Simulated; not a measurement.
A series of calculations on SrC$_{2}$

### A change

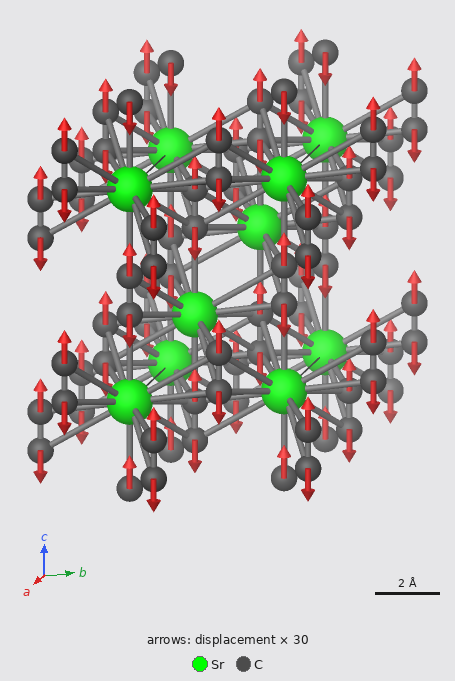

A symmetric starting cell of SrC$_{2}$. The red arrows show how the atoms are displaced (without the part that the change of the cell carries along), magnified 30 times. Besides, the cell is strained by −1.4 % along c and −4.4 % across it (volume −9.9 %). A ball-and-stick model of the conventional cell (3 times the calculation's cell), seen slightly off an axis. Lengths and directions refer to the drawn axes.

Theory: DFT PBEsol, scalar-relativistic, plane waves, PAW. (plane-wave cutoff 420 eV; k-point mesh 9 × 9 × 9; occupations gaussian; smearing width 0.02 eV; no spin polarisation)

Question: Describe the displacements and the computed response.

Answer: The C atoms are displaced by 0.04 Å relative to the cell. No relaxation follows. The starting cell wasn't computed here and needn't be at equilibrium, so the pressure needn't be due to the change alone. Near-neighbour distances before and after: C–Sr 2.953 → 2.819 Å, C–Sr 3.412 → 3.310 Å, C–Sr 2.826 → 2.751 Å, C–C 1.267 → 1.322 Å. The space group stays R-3m (No. 166). The pressure is −2.0 GPa (not all of it need come from the change, since the unchanged cell can be under pressure at this level too). The principal stresses (compression positive) are −12.3 GPa along c and 3.1 GPa across it. The largest forces, 3.7 eV/Å, act on 2 C atoms of the calculation's cell. The forces point straight back along the displacements (cosine −1.00).

### A change

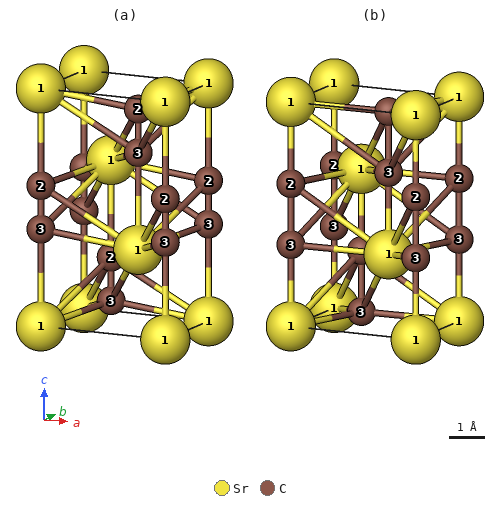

Left: a symmetric starting cell of SrC2. Right: the same structure after one change, at the same scale. Style: ball-and-stick. Shown: the conventional cell (3 times the calculation's cell), slightly off an axis. Lengths and directions refer to the drawn axes.

Computed with DFT PBEsol, scalar-relativistic, plane waves, PAW. Set-up: plane-wave cutoff 420 eV; k-point mesh 9 × 9 × 9; occupations gaussian; smearing width 0.02 eV; no spin polarisation.

**What distinguishes the right structure from the left one?**

The cell is strained by −5.6 % along c and +0.4 % across it (volume −4.9 %) and the C atoms are displaced by 0.29 Å relative to the cell: C3 0.29 Å along −c. No relaxation follows. The starting cell wasn't computed here and needn't be at equilibrium, so the pressure needn't be due to the change alone.

**What does the change do?**

The pressure is −6.9 GPa (not all of it need come from the change, since the unchanged cell can be under pressure at this level too). The principal stresses (compression positive) are −12.7 GPa along c and −4.0 GPa across it. The largest forces, 9.4 eV/Å, act on C2 and C3; on C2 it points along −c. The forces point straight back along the displacements (cosine −1.00). Near-neighbour distances before and after: C–C 1.267 → 1.774 Å, C–Sr 2.826 → 2.378 Å, C–Sr 3.412 → 3.523 Å, C–Sr 2.953 → 2.924 Å. The space group stays R-3m (No. 166).

### Distortion

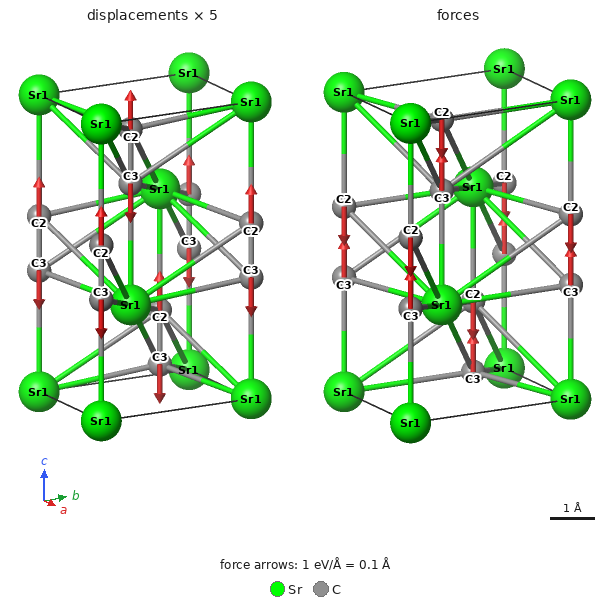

Left: a symmetric starting cell of SrC2, with red arrows for the displacements applied to it (without the part that the change of the cell carries along). Right: the displaced structure with the computed forces. Besides, the cell is strained by +0.9 % along c and +6.9 % across it (volume +15.3 %). The picture is a ball-and-stick view of the conventional cell (3 times the calculation's cell), seen slightly off an axis. Lengths and directions refer to the drawn axes.

Computed with DFT PBEsol, scalar-relativistic, plane waves, PAW. Settings: plane-wave cutoff 420 eV; k-point mesh 9 × 9 × 9; occupations gaussian; smearing width 0.02 eV; no spin polarisation.

### How do the forces relate to the distortion?

The C atoms are displaced by 0.19 Å relative to the cell: C2 0.19 Å along +c. No relaxation follows. The starting cell wasn't computed here and needn't be at equilibrium, so the pressure needn't be due to the change alone. The pressure is −17.7 GPa (not all of it need come from the change, since the unchanged cell can be under pressure at this level too). The principal stresses (compression positive) are −39.9 GPa along c and −6.5 GPa across it. The largest forces, 9.2 eV/Å, act on C2 and C3; on C2 it points along −c. The forces point straight back along the displacements (cosine −1.00). Some distances before and after: C–C 1.267 → 1.649 Å, C–Sr 3.412 → 3.688 Å, C–Sr 2.953 → 3.125 Å, C–Sr 2.826 → 2.666 Å. The space group stays R-3m (No. 166).

Timing: 3 timed runs behind this (PBEsol single point; inputs of 3 atoms) took 2.4 to 30 s of wall time each, on one thread (processor not recorded). The program was a development build.
